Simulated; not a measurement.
Input structure:

```cif
data_structure
_symmetry_space_group_name_H-M 'P -3 m 1'
_symmetry_Int_Tables_number 164
_cell_length_a 3.2611
_cell_length_b 3.2611
_cell_length_c 5.0958
_cell_angle_alpha 90.000
_cell_angle_beta 90.000
_cell_angle_gamma 120.000
_cell_volume 46.93
loop_
_atom_site_label
_atom_site_type_symbol
_atom_site_symmetry_multiplicity
_atom_site_Wyckoff_symbol
_atom_site_fract_x
_atom_site_fract_y
_atom_site_fract_z
_atom_site_occupancy
Zr1 Zr 1 a 0.00000 0.00000 0.00000 1
S1 S 2 d 0.33333 0.66667 0.30518 1
```

Question: Before looking at a picture, describe the arrangement of atoms.

Answer: The solid is ZrS$_{2}$. The lattice is primitive hexagonal and the space group P-3m1 (No. 164). Type of structure: cadmium iodide (CdI₂, 1T) type. Atoms per cell: 3 (1 Zr, 2 S). Zr is coordinated by six S in a distorted octahedral arrangement at 2.44 Å. The coordination shell of S holds three Zr in a trigonal pyramidal arrangement at 2.44 Å. Some metal-metal contacts may not be counted. The contacts within bonding distance build ZrS2 layers parallel to (001).

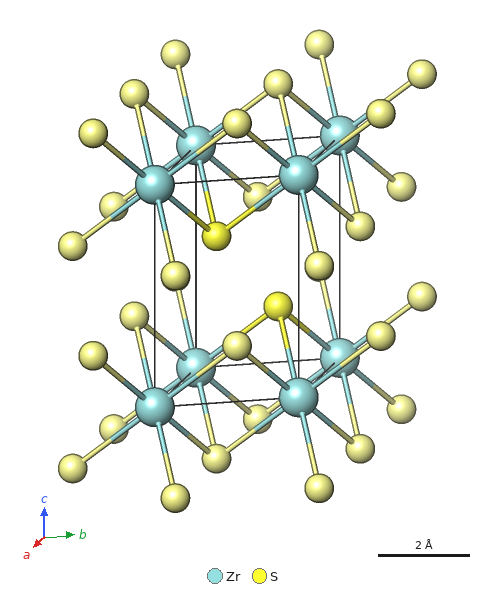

View slightly off an axis, drawn as a ball-and-stick model. The parallelepiped is the conventional unit cell. Neighbours across the faces are drawn wherever a bond reaches them, in fainter colours. Colours: zirconium light teal, sulfur yellow.

Starting structure: a structure as deposited in the Crystallography Open Database. The cell was then strained or its atoms displaced on purpose. The program was used for an electronic-structure calculation on it.

Cost: the PBEsol phonon run behind this took 84 s on one thread of Arm Neoverse V2, with a peak memory of 1.1 GiB. Launch command: `dft run input.yaml --threads 1 --pin off --max-ram 3072MiB --backend cpu --events-out ev --progress --plain --runs-dir out`. The host was shared with other jobs. The program was a development build.
